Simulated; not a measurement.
KCaF₃

Input

```
crystal:
  lattice:
    - [4.481726, 0.0, 0.0]
    - [0.0, 4.481726, 0.0]
    - [0.0, 0.0, 4.481726]
  atoms:
    - { symbol: K, position: [0.5, 0.5, 0.5] }
    - { symbol: Ca, position: [0.0, 0.0, 0.0] }
    - { symbol: F, position: [0.0, 0.5, 0.0] }
    - { symbol: F, position: [0.0, 0.0, 0.5] }
    - { symbol: F, position: [0.5, 0.0, 0.0] }
basis:
  ecutwfc: 420
kpoints:
  mp_grid: { grid: [6, 6, 6] }
hamiltonian:
  xc: pbe
scf:
  occupations: { method: gaussian, width: 0.02 }
output:
  forces: true
  stress: true
  eigenvalues: true
  write_density: true
  write_potential: true
  elf: true
  volumetric_format: npy
relax:
  adjacent_minimum: "off"
  f_tol: 0.005
  max_steps: 80
  cell: { stress_tol: 0.05 }
```

Launched as:

```sh
dft run input.yaml --threads 8 --pin off --max-ram 14336MiB --backend cpu --events-out ev --progress --plain --runs-dir out
```

Below, planes, directions and counts refer to the conventional cell (a = 4.48 Å, b = 4.48 Å, c = 4.48 Å, α = 90.00°, β = 90.00°, γ = 90.00°).

The fields are those of the relaxed geometry.

Space group Pm-3m; a cell that goes back to a database of computed crystals (as listed there, or changed since), not necessarily the ambient phase.

Level of theory: DFT PBE, scalar-relativistic, plane waves, PAW.

Core electrons are frozen (PAW), and the valence fields are smoothed inside the atomic spheres.

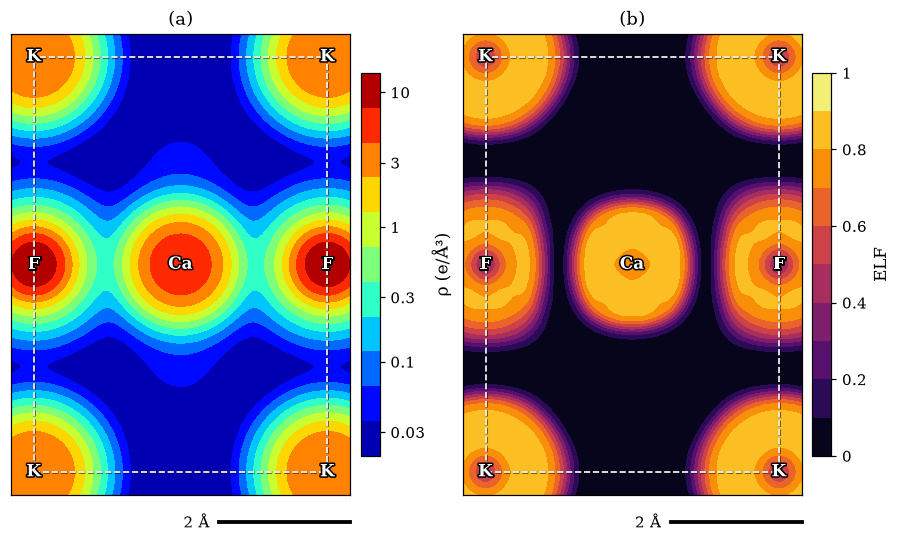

Figure 1. (a) valence pseudo-density; (b) electron localisation function on the (110) plane of the conventional cell.

> What do the fields say about this system?

The plane passes through K, Ca and F nuclei.
Ca–F (2.24 Å): the density is about 0.31 e/Å³ at the midpoint; the ELF peaks at about 0.85 in the valence shell of F, 0.6 Å from its nucleus, and drops to about 0.05 between the two atoms: a closed-shell, largely ionic contact.
K–F (3.17 Å): the density is about 0.04 e/Å³ at the midpoint; the ELF is about 0 at the midpoint; a largely ionic contact.
Between the atoms the lowest density in this plane is 0.007 e/Å³.
The features right at K and Ca lie inside the PAW spheres, where the map follows smoothed inner orbitals and isn't to be read closely.

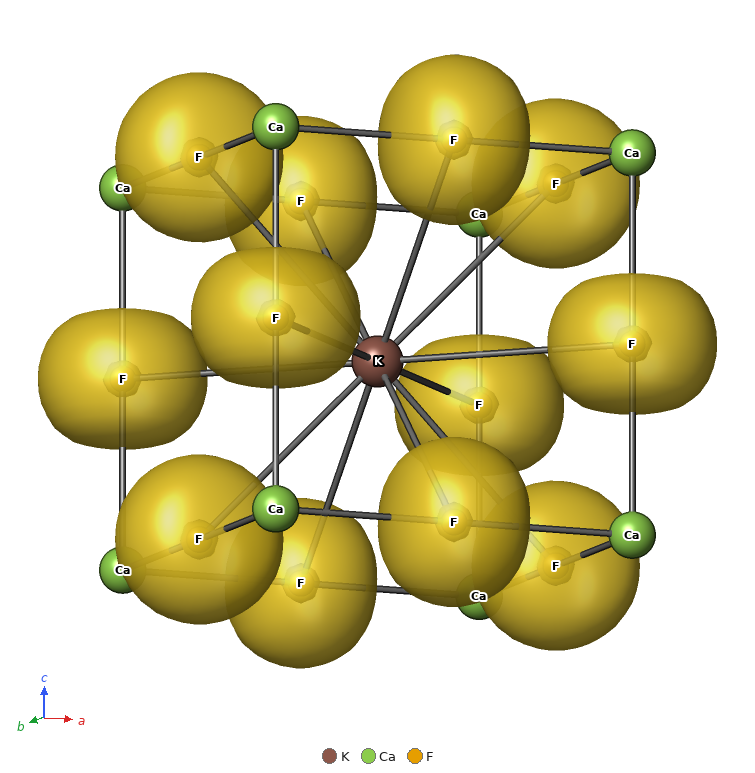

Figure 2. Isosurface of the ELF at 0.6 (yellow), seen at an oblique angle. Core shells and regions of very low density are left out. Sticks mark near contacts.

> Describe the localisation domains.

At this value the surface marks out three regions wrapped around F (the valence shell of each), counted in one cell of 5 atoms. Regions shared between cells count once.

> Does the calculation give a band gap?

It is gapped, with a Kohn–Sham gap of 6.2 eV at the computed k-points (the band edges may lie off the mesh, which would make the gap smaller).

The PBE cell relaxation behind this (5 atoms in its input) took 1.6 s (wall time) on 8 threads of Arm Neoverse V1, with a peak memory of 0.43 GiB. The host was shared with other jobs. The program was a development build.
